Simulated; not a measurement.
# MnO2 (Pmmn): relaxation of cell and atoms with r2SCAN

Aim: the relaxation of cell and atoms of MnO2 with r2SCAN.

All numbers are computed with an electronic-structure code; they aren't measurements. Logs are shortened: lines on timing, memory, paths and dates and some standing lists are left out, and cuts for length are marked.

### Step 1. Starting point

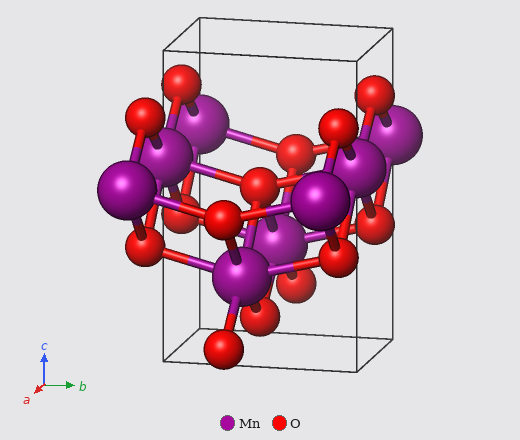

The structure, seen slightly off an axis (manganese purple, oxygen red).

Measurements of this composition are mostly on another form, of space group No. 136.

### Step 2. Relaxation of cell and atoms, r2SCAN, collinear spin, ferromagnetic start

input.yaml reads:

```yaml
crystal:
  lattice:
    - [2.904158, 0.0, 0.0]
    - [0.0, 3.84481, 0.0]
    - [0.0, 0.0, 6.164264]
  atoms:
    - { symbol: Mn, position: [0.5, 0.5, 0.3433015], spin: 4.0 }
    - { symbol: Mn, position: [0.0, 0.0, 0.6566985], spin: 4.0 }
    - { symbol: O, position: [0.5, 0.0, 0.8375675] }
    - { symbol: O, position: [0.0, 0.5, 0.1624325] }
    - { symbol: O, position: [0.5, 0.0, 0.4217995] }
    - { symbol: O, position: [0.0, 0.5, 0.5782005] }
hamiltonian:
  xc: r2scan
  pseudopotentials: { kind: paw }
magnetization:
  spin_polarized: true
kpoints:
  mp_grid: { grid: [9, 7, 5] }
scf:
  occupations: { method: fermi_dirac, width: 0.05 }
output:
  forces: true
  stress: true
  eigenvalues: true
relax:
  f_tol: 0.01
  max_steps: 40
  cell: { stress_tol: 0.05 }
```

Potentials or basis: built-in PAW.

Run with:

```bash
dft run input.yaml --threads 2 --pin off --max-ram 5632MiB --backend cpu --events-out ev --progress --plain --runs-dir out
```

Output:

```text
Warning: RAYON_NUM_THREADS=2 ignored (pool sized by the plan → 2); use --threads N
Engine: dft, aarch64-unknown-linux-gnu
Pseudopotentials: kind: paw
Pseudopotential: Mn, paw, valence charge 15, recommended cutoff 500 eV (meta_gga), Mn.paw
Pseudopotential: O, paw, valence charge 6, recommended cutoff 500 eV (meta_gga), O.paw
Functional definition: r2SCAN
  parameter k0 = 0.174
  parameter k1 = 0.065
  parameter a1 = 4.9479
  exchange = r2scan_x(k0 = k0, k1 = k1, a1 = a1)
  correlation = r2scan_c
Crystal: 6 atoms, lattice volume = 68.830 Å³
Basis set: ecut = 500 eV, 1731 PW (Γ), exchange–correlation on 96×120×180 points (64 copies of the dense FFT grid, shifted against one another)
Bands: 38, of which v1, the nominal top of the filled ones, is band 27 counted from 1 (26 counted from 0)
Symmetry: 8 space group operations
Space group: Pmmn (ITA 59), of the structure as read, at distance tolerance 4.1e-5 Å
Magnetic group: BNS 59.405 (UNI 503), of the structure as read, at distance tolerance 4.1e-5 Å
k-points: 60 of 315
Non-local potential: Mn, projectors of the file, l = 0: 3, l = 1: 2, l = 2: 3, l = 3: 1
Non-local potential: O, projectors of the file, l = 0: 2, l = 1: 2, l = 2: 1
PAW form: soft (Blöchl's): semilocal exchange-correlation on the pseudo side does not see the compensation charge
PAW frozen core: Mn, regenerated for the run's functional (the file was generated under x = pbe(κ = 0.804, μ = 0.2195149727645171), c = pbe(β = 0.06672455060314922))
PAW frozen core: O, regenerated for the run's functional (the file was generated under x = pbe(κ = 0.804, μ = 0.2195149727645171), c = pbe(β = 0.06672455060314922))
PAW one-centre angular grid: Mn, 590 points (default); XC on 160 Gauss nodes
PAW one-centre angular grid: O, 302 points (default); XC on 160 Gauss nodes
Initial density: superposition of atomic densities (chi_scale 0.1, normalization cell, long waves kept (reshape's long-wave potential 0.46 eV rms))
Starting moments: Σ|m| = 8 μB on 2 of 6 sites
Initial wavefunctions: pseudopotential atomic-orbital guess
Functional: x = r2scan, c = r2scan; τ floored in thin density (d = 2e-4 eV/Å³)
SCF iter   1: F=—  HF=-10081.241805 eV  |F-HF|=—  |Δ(HF+E_count)|=         —  Δρ=8.32e-2 (↑8.32e-2 ↓5.31e-2)  dr2=1.37e1  dr2_τ=1.27e-1  dr2_m=7.26e-1  M=6.000 μB ∫|m|=8.004 μB  β_m=1.00  ethr=3.10e-3  ⟨swp⟩=6.3  Hψ=18279  notcnv=0
Mixer restart at iter 1: flushing history
preconditioner: auto → Kerker (q_TF=auto, 2.620 Å⁻¹)  [metal: Δε(μ)=0.013 eV  Ē_g=13.038 eV  σ=0.050 eV  W_gap=0.06  n_scr=20 (ndim 8)  ℏωp=27.6 eV  f_vac=0.089  D(μ)=2.49/eV (n_scr^D=16)]
spin=Collinear: Kerker preconditioning applied to the charge; magnetization (m = ρ↑ − ρ↓) channel mixes plain (no charge-response kernel on spin).
SCF iter   2: F=—  HF=-10082.030064 eV  |F-HF|=—  |Δ(HF+E_count)|=   7.88e-1  Δρ=3.04e-2 (↑2.48e-2 ↓3.04e-2)  dr2=2.74e0  dr2_τ=5.07e-2  dr2_m=7.91e-2  M=6.000 μB ∫|m|=7.691 μB  β_m=1.00  ethr=3.10e-3  ⟨swp⟩=3.1  Hψ=10130  notcnv=0  defer=278  κ⁻¹=1.0e0(r=1)
SCF iter   3: F=—  HF=-10082.312857 eV  |F-HF|=—  |Δ(HF+E_count)|=   2.83e-1  Δρ=1.97e-2 (↑1.97e-2 ↓1.75e-2)  dr2=1.11e0  dr2_τ=9.71e-3  dr2_m=3.70e-2  M=6.000 μB ∫|m|=7.362 μB  β_m=1.00  ethr=3.10e-3  ⟨swp⟩=2.0  Hψ=5962  notcnv=0  defer=316  κ⁻¹=3.1e-2(r=2)
SCF iter   4: F=—  HF=-10082.442628 eV  |F-HF|=—  |Δ(HF+E_count)|=   1.30e-1  Δρ=1.01e-2 (↑9.08e-3 ↓1.01e-2)  dr2=5.11e-1  dr2_τ=3.14e-3  dr2_m=2.26e-3  M=6.000 μB ∫|m|=7.045 μB  β_m=1.00  ethr=2.05e-3  ⟨swp⟩=3.2  Hψ=8356  notcnv=0  defer=336  κ⁻¹=8.4e-3(r=3)
SCF iter   5: F=—  HF=-10082.522234 eV  |F-HF|=—  |Δ(HF+E_count)|=   7.96e-2  Δρ=7.06e-3 (↑7.06e-3 ↓6.60e-3)  dr2=2.28e-1  dr2_τ=1.86e-3  dr2_m=1.48e-3  M=6.000 μB ∫|m|=6.789 μB  β_m=1.00  ethr=9.47e-4  ⟨swp⟩=3.5  Hψ=9103  notcnv=0  defer=369  κ⁻¹=2.6e-3(r=4)
[... 124 lines left out ...]
basis re-selected at this cell: Δ(F+E_penalty+E_count) = +4.892e-3 eV, ΔP = +0.032 GPa vs the last step (what re-selecting the basis moved, of the pressure what is left beyond the Pulay correction that the steps carried, after the strain that the cell walked since its last selection, with what the two solves' SCF thresholds leave and, on support functions, any second-order correction that the steps lacked; it is no measure of the basis error at this ecutwfc). This SCF's stress stands 4.07e-2 GPa from its target on what of the cell is left free (relax.cell.stress_tol is 5.00e-2 GPa) and its largest allowed force component is 4.71e-3 eV/Å (relax.f_tol is 1.00e-2 eV/Å): within both
an SCF from antiferromagnetic starting moments (-4.00, 4.00, 0.00, 0.00, 0.00, 0.00 Bohr magnetons, atom by atom) was not made, so that it is not known whether that order lies lower: the deck asks for what bars it, or types moments that do (magnetization.spin_polarized, in the input reference, names some of the keys), or the run goes by scf.lower_state_search: light, the default, which as a rule tries one only behind a close that has lost an order of both signs, or on which an open d or half-filled 4f shell of a PAW file has lost a moment that was set nearer to Hund's than to what is left; or, under a Hubbard U, one that names an f shell that the input leaves bare beside given moments, or a larger moment for a shell of low spin that is given one. standard, with a start from the atoms, tries one behind each close (in a relaxation, ahead of its steps or at their end). To set out from that order, type those moments (crystal.atoms[].spin; where shells were raised to Hund's moment, beside crystal.symmetry.detect: false) under scf.lower_state_search: light. The bands of the close that named these starting moments, or of the one ahead of a search that led to it (under cold or Methfessel-Paxton smearing those of the Gaussian ahead of it) read a cost of +10.57 meV for the turn to them, carried on from a small turn (+10.57 by the pairs of d shells alone)
SCF converged after 12 iterations
Stability not checked: this state was not tested for a lower state beside it, because the mixer in use, unlike msr1, does not test its closes by its own steps (another_mixer; see scf.mixing.algorithm and scf.lower_state_search)
Magnetization: 6.0000 μB (30.0000 up, 24.0000 down)
Absolute magnetization: 6.2692 μB (∫|ρ↑−ρ↓|, with the PAW one-centre terms)
Spin contamination: 0.0907 ħ² per cell (⟨S²⟩ above its minimum at these occupations)
Per-site moments (μB) at R_I (Å): [(2.404427359482538, 0.7355862154729265), (2.4044273594825376, 0.7355862154729264), (0.12578458236843046, 0.7355862154729264), (0.12578458236843043, 0.7355862154729265), (0.013534237539396704, 0.7966004075750814), (0.013534237539396718, 0.7966004075750814)]
Free energy (F): -10082.837969 eV
Harris-Foulkes:  -10082.837969 eV  (|F-HF|=3.64e-12)
Internal energy: -10082.836989 eV  (E = F + TS)
E sigma→0 (E₀):  -10082.837479 eV
Entropy (-TS):   -0.000980 eV (-0.163 meV/atom)
Fermi energy:    8.523756 eV
--- Per-component energies (eV) ---
  E_band       = -767.210244
  E_kinetic    = 1302.377179
  E_local      = -7057.390878  (includes V_loc(G=0)·N_el)
  E_nonlocal   = 668.182346
  E_hartree    = 2884.915654
  E_xc         = -511.748129
  E_vxc        = -743.625008  (∫ρ·V_xc dr)
  E_paw        = -3249.716095  (= ΣΔE_a)
  E_vpaw       = -755.645490  (= ΣTr[D̂ρ^β])
  E_aug_tail   = 0.004073  (compensation charges beyond the density's cutoff)
  E_vtau       = 49.056060  (kinetic-family band-sum trace: ∫τ·v_τ [+ j·A + Jᵃ·Aᵃ] dr)
  E_ewald      = -4118.767288
  E_core_change = -0.693850  (= ΣΔE_core)
  E_smearing   = -0.000980  (= −TS)
  E_closure    = 0.000000  (closes the sum)
  Σ components = -10082.837969   (vs F -10082.837969, Δ=0.00e0)
--- Forces (eV/Å), atoms counted from 1 ---
  atom   1  Mn     0.00000000    -0.00000000    -0.00470653
  atom   2  Mn    -0.00000000     0.00000000     0.00470653
  atom   3  O     -0.00000000    -0.00000000    -0.00164632
  atom   4  O      0.00000000     0.00000000     0.00164632
  atom   5  O      0.00000000     0.00000000    -0.00066938
  atom   6  O     -0.00000000    -0.00000000     0.00066938
  max |Σ_I F_I| component: 9.76e-19 eV/Å
--- Stress (GPa, compression-positive) ---
        0.035787      -0.000000       0.000000
       -0.000000       0.040681      -0.000000
        0.000000       0.000000       0.028196
  P = ⅓ Tr σ = 0.0349 GPa (0.349 kbar)
--- Band table (eV; the first three rows and the last of 120) ---
  k-point 0 ↑: bands = ["-76.9780", "-76.9700", "-44.4874", "-44.4521", "-44.4442", "-44.4036", "-44.3396", "-44.3237", "-13.0629", "-11.2367", "-10.5595", "-10.5589", "0.6441", "1.5289", "1.6498", "2.2619", "2.8460", "3.7741", "4.1072", "4.1960", "4.8235", "4.8934", "5.1377", "5.1531", "5.1835", "6.4636", "6.9193", "7.2616", "8.0298", "8.2498", "9.3185", "9.4346", "11.2100", "11.5416", "15.6825", "19.1625", "20.4014", "22.1116"]
  k-point 1 ↑: bands = ["-76.9780", "-76.9700", "-44.4874", "-44.4521", "-44.4442", "-44.4036", "-44.3396", "-44.3237", "-13.0527", "-11.2365", "-10.7366", "-10.3943", "0.6441", "1.4524", "1.8078", "2.2744", "2.8189", "3.7754", "3.9605", "4.3868", "4.8238", "4.9244", "5.0410", "5.1033", "5.1832", "6.4532", "6.8375", "7.3330", "7.9091", "8.3623", "9.1708", "9.5442", "11.1447", "11.5973", "16.0062", "18.7666", "20.6043", "22.1462"]
  k-point 2 ↑: bands = ["-76.9780", "-76.9700", "-44.4874", "-44.4521", "-44.4441", "-44.4037", "-44.3395", "-44.3238", "-13.0356", "-11.2363", "-10.8533", "-10.2981", "0.6442", "1.4217", "1.9719", "2.2971", "2.7734", "3.8029", "3.8599", "4.5826", "4.8242", "4.8294", "4.9747", "5.0242", "5.1827", "6.4355", "6.7646", "7.3846", "7.7894", "8.4686", "9.0514", "9.6150", "11.0639", "11.6627", "16.8298", "17.8573", "21.0995", "21.9189"]
  k-point 59 ↓: bands = ["-72.9590", "-72.9586", "-40.7463", "-40.7455", "-40.3509", "-40.3492", "-40.2828", "-40.2807", "-11.3881", "-11.3153", "-10.0555", "-10.0435", "0.9697", "1.0784", "3.0254", "3.1533", "3.4060", "3.6885", "4.0063", "4.3757", "5.6180", "5.6349", "6.4743", "6.5037", "9.7733", "9.7909", "10.4074", "10.4325", "11.1862", "11.2258", "11.7802", "11.8741", "12.3448", "12.4505", "21.2994", "21.5297", "22.4731", "23.1820"]
--- Relaxed structure (6 steps of the walk, 6 accepted, 1 SCFs on fresh bases) ---
  F+E_penalty+E_count = -10082.83796933 eV   max|allowed force component| = 4.707e-3 eV/Å   (the final SCF, on the basis selected at the relaxed cell)
  cell:  # Å, volume = 63.4644 Å³
    - [2.8183281528016613, -3.974976280613184e-33, 9.094090482896043e-18]
    - [-5.3528071276859634e-33, 3.753877529842392, 2.890967660145941e-33]
    - [1.9302797773557317e-17, 4.6349983152878456e-33, 5.998715134475493]
  atoms:
    - { symbol: Mn, position: [0.49999999999999994, 0.5000000000000001, 0.3416632366483736] }
    - { symbol: Mn, position: [-1.930300575091984e-19, 2.2436898596379276e-35, 0.6583367633516265] }
    - { symbol: O, position: [0.49999999999999994, 8.301652480660325e-34, 0.840508131804283] }
    - { symbol: O, position: [3.4648295448383093e-19, 0.5000000000000001, 0.15949186819571712] }
    - { symbol: O, position: [0.49999999999999994, -7.774646257815146e-35, 0.41740756396472406] }
    - { symbol: O, position: [-5.174843620986917e-19, 0.5000000000000001, 0.5825924360352761] }
```

Wall time 4.3 min (2 threads of Arm Neoverse V1, shared host); peak memory 0.71 GiB.

What came out:

```
Free energy                            : -10082.8380 eV
Relaxed volume                         : 10.58 Å³/atom
Relaxed cell                           : a = 2.818 Å, b = 3.754 Å, c = 5.999 Å, α = 90.00°, β = 90.00°, γ = 90.00°
Space group after relaxing (to 0.05 Å) : Pmmn (No. 59)
Energy gained by relaxing              : 35.1 meV/atom
Ionic steps                            : 7
Pressure after relaxing                : 0.0 GPa
Largest force after relaxing           : 0.005 eV/Å
Band gap on the k mesh                 : 0.14 eV, indirect (least direct gap 0.58 eV)
Net moment                             : 6.00 μB per cell
Absolute moment                        : 6.27 μB per cell
Site moments                           : Mn +2.40; O +0.13, +0.01 μB
```

Forces in eV/Å, atoms in the order of the input:
```
Mn   0.000  0.000 -0.005
Mn   0.000  0.000  0.005
O    0.000  0.000 -0.002
O    0.000  0.000  0.002
O    0.000  0.000 -0.001
O    0.000  0.000  0.001
```

The path:
```
step  energy change (eV)  largest force (eV/Å)  volume (Å³)
   1              0.0000                1.0570        68.83
   2             -0.1699                0.6514        65.24
   3             -0.2140                0.0775        62.72
   4             -0.2152                0.0238        63.44
   5             -0.2153                0.0067        63.43
   6             -0.2153                0.0057        63.46
   7             -0.2104                0.0047        63.46
```

Final structure:
```
CELL_PARAMETERS angstrom
2.81833 0.00000 0.00000
0.00000 3.75388 0.00000
0.00000 0.00000 5.99872
ATOMIC_POSITIONS crystal
Mn 0.50000 0.50000 0.34166
Mn 0.00000 0.00000 0.65834
O 0.50000 0.00000 0.84051
O 0.00000 0.50000 0.15949
O 0.50000 0.00000 0.41741
O 0.00000 0.50000 0.58259
```

Levels at points of the mesh, in eV from the valence-band top:
Spin up:
```
           k point  band 28  band 29  band 30  band 31  band 32  band 33
(0.00, 0.00, 0.00)    -1.21    -0.44    -0.22     0.85     0.97     2.74
```
Spin down:
| k point | band 20 | band 21 | band 22 | band 23 | band 24 | band 25 | band 26 | band 27 | band 28 | band 29 |
| --- | --- | --- | --- | --- | --- | --- | --- | --- | --- | --- |
| (0.00, 0.00, 0.00) | -3.16 | -2.78 | -2.37 | -2.13 | -1.83 | 1.06 | 1.61 | 1.68 | 1.88 | 2.68 |

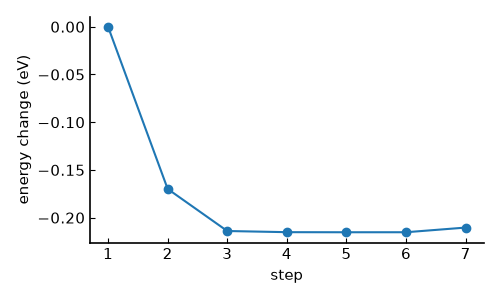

Energy along the run.

Caveat: the magnetic or orbital state may not be the lowest; odd divisions of the mesh miss points on the zone boundary, where band edges often lie, so the gap on the mesh can be too wide; the plane-wave basis is chosen anew once the cell has moved, so the energies of steps on either side of that aren't comparable; only a ferromagnetic start was run, and an antiferromagnetic order may lie lower in energy; the PAW data sets come from PBE, with cores solved anew for the run's functional, which leaves a small shift of forces and pressure. A k mesh can miss the band edges.
